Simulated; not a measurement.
# CrO2: what the fields show

Input

```
crystal:
  lattice:
    - [4.448051, 0.0, 0.0]
    - [0.0, 4.529235, 0.0]
    - [0.0, 0.0, 2.985964]
  atoms:
    - { symbol: Cr, position: [0.5, 0.5, 0.5], spin: 2.1 }
    - { symbol: Cr, position: [0.0, 0.0, 0.0], spin: -2.1 }
    - { symbol: O, position: [0.792969, 0.189817, 0.5] }
    - { symbol: O, position: [0.207031, 0.810183, 0.5] }
    - { symbol: O, position: [0.707031, 0.689817, 0.0] }
    - { symbol: O, position: [0.30421, 0.299144, 0.016745] }
basis:
  ecutwfc: 550.0
kpoints:
  mp_grid:
    kspacing: 0.4166666666666667
hamiltonian:
  xc: pbesol
magnetization:
  spin_polarized: true
scf:
  occupations:
    method: fermi_dirac
relax:
  f_tol: 0.005
output:
  write_density: true
  write_potential: true
  volumetric_format: npy
  elf: true
```

Launched as:

```sh
python relax.py
```

Below, planes, directions and counts refer to the cell of the magnetic structure (a = 4.45 Å, b = 2.99 Å, c = 4.53 Å, α = 90.00°, β = 90.00°, γ = 90.00°).

The fields are those of the relaxed geometry.

Space group Pnnm (the symbol depends on the tolerance); a cell that goes back to a database of computed crystals (as listed there, or changed since), not necessarily the ambient phase; the SCF solution may not be the lowest one; the program warned that another magnetic order may lie lower; spin-polarised.

The calculation used DFT PBEsol, plane waves, PAW.

Core electrons are frozen (PAW), and the valence fields are smoothed inside the atomic spheres.

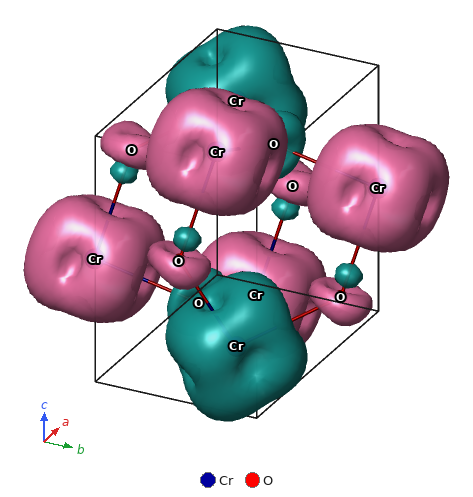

Figure 1. Isosurfaces of the spin density at +0.04 (teal) and −0.04 e/Å³ (pink), seen at an oblique angle. Sticks mark near contacts.

Question: Which atoms carry the moments, and with what signs?

Answer: The largest spin moments sit on Cr: +1.6 μB and −1.6 μB in one cell of 6 atoms: antiferromagnetic in this solution, which needn't be the ground state, with nearest magnetic neighbours parallel and the sign changing further off. The cell of the calculation (6 atoms) carries 0.0 μB of net spin moment.

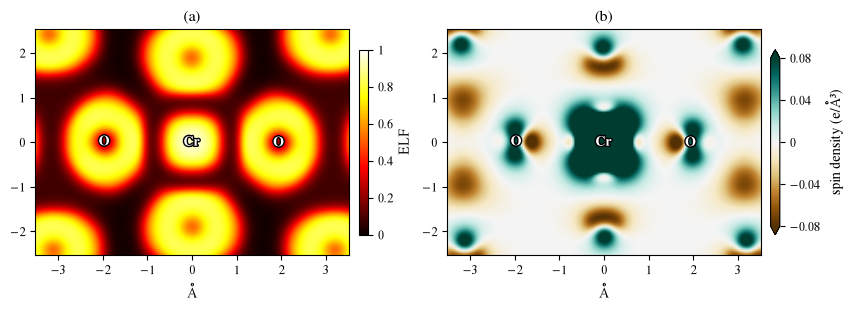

Figure 2. (a) electron localisation function; (b) spin density (up minus down) on the (111) plane of the cell of the magnetic structure.

Question: Read the bonding off the picture.

Answer: Atoms in the plane: Cr and O.
Atoms just off the plane (O, 0.3 Å away) can leave unmarked features too.
Cr–O (1.95 Å): the ELF peaks at about 0.85 in the valence shell of O, 0.6 Å from its nucleus, and is about 0.20 at the midpoint; no shared electron pair shows on this line.
The features right at Cr lie inside the PAW spheres, where the map follows smoothed inner orbitals and isn't to be read closely.

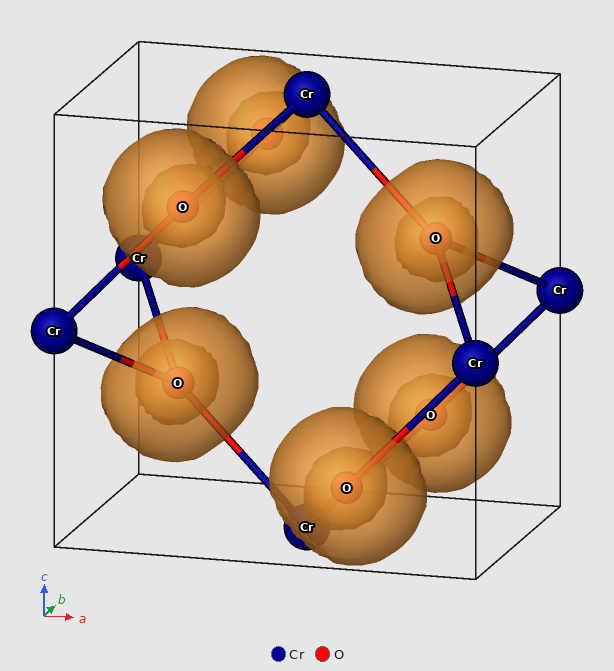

Figure 3. Isosurface of the electron localisation function at 0.75 (orange), seen slightly off an axis. Core shells and regions of very low density are left out. Sticks mark near contacts.

Question: What do the ELF domains correspond to?

Answer: The ELF exceeds this value in four regions wrapped around O (the valence shell of each), counted in one cell of 6 atoms. Any copies at cell faces, edges or corners count once. Profiles from the grid: Cr–O (1.93 Å): the ELF peaks at about 0.85 in the valence shell of O, 0.6 Å from its nucleus, and is about 0.20 at the midpoint; no localised pair shows between them.

Timing: the run behind this (6 atoms in its input) needed 3.1 min on one thread of Arm Neoverse V1. The host was shared, so the time is rough. The program was a development build.
